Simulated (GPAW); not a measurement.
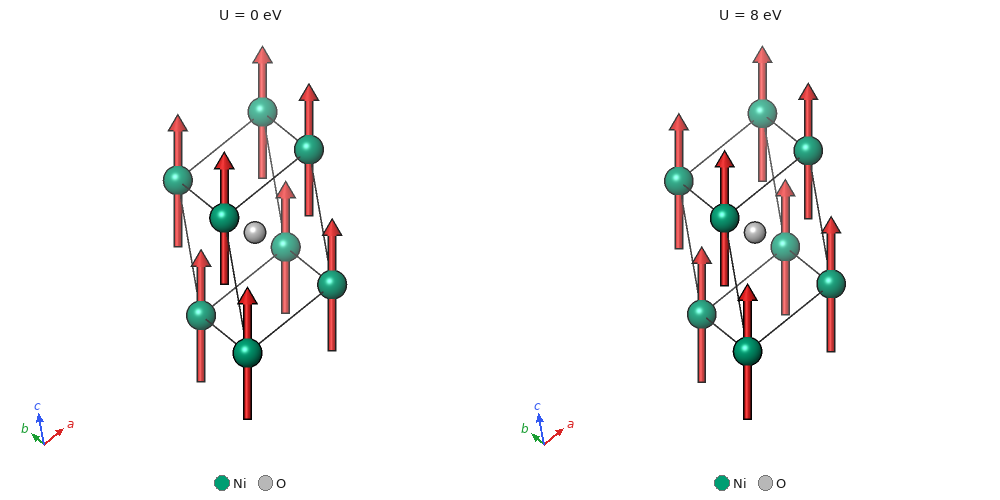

NiO, rock salt (NaCl type), space group Fm-3m (No. 225), a = 4.172 Å, b = 4.172 Å, c = 4.172 Å, α = 90.00°, β = 90.00°, γ = 90.00°. The run's cell of 2 atoms at the smallest and the largest U, with site moments above 0.25 μB as arrows (red up, blue down). The cell is a structure as deposited in the Crystallography Open Database.

One fixed geometry was run with a growing Hubbard U on Ni d. Alike in all runs: GPAW 26.7.0; functional r2SCAN; potentials GPAW PAW data sets (gpaw-data 1.2.1); cutoff 800 eV; k mesh 8 × 8 × 8 on the run's cell of 2 atoms; occupations fermi-dirac, width 0.05 eV; collinear spin, ferromagnetic start; no spin-orbit coupling.

| U (eV) | gap (eV) | mean size of the moment on Ni (μB) | pressure (GPa) |
| --- | --- | --- | --- |
| 0 | 0.72 | 1.71 | 8.4 |
| 1 | 1.36 | 1.74 | 8.7 |
| 2 | 1.99 | 1.76 | 9.1 |
| 3 | 2.56 | 1.79 | 9.6 |
| 4 | 2.72 | 1.81 | 10.1 |
| 5 | ? | ? | ? |
| 6 | 3.00 | 1.85 | 11.0 |
| 8 | 3.23 | 1.88 | 11.8 |

What would you expect at U = 5 eV?

Answer. At U = 5 eV the run gave a gap of 2.87 eV, 1.83 μB on Ni and a pressure of 10.5 GPa. A straight line between the neighbouring rows gives 2.86 eV and 1.83 μB, which is close.

Total energies at different U can't be compared. Each run keeps the state that it reached from its start, which need not be the lowest. Gaps are the least found among the computed k-points, which can miss the band edges.

Caveat: the stock nickel data set gives pressures a few GPa off other programs; the PAW data sets were made with another functional, which shifts forces and pressure a little; a cell with one magnetic atom can't hold antiferromagnetic order, which such compounds often take.

Wall times with 2 atoms in the input: r2SCAN band structure, 3.2 min; r2SCAN+U band structure (7 runs), 3.1 to 3.5 min each. They ran on one thread of Arm Neoverse V1. This isn't a like-for-like benchmark. The hosts were shared with other jobs.
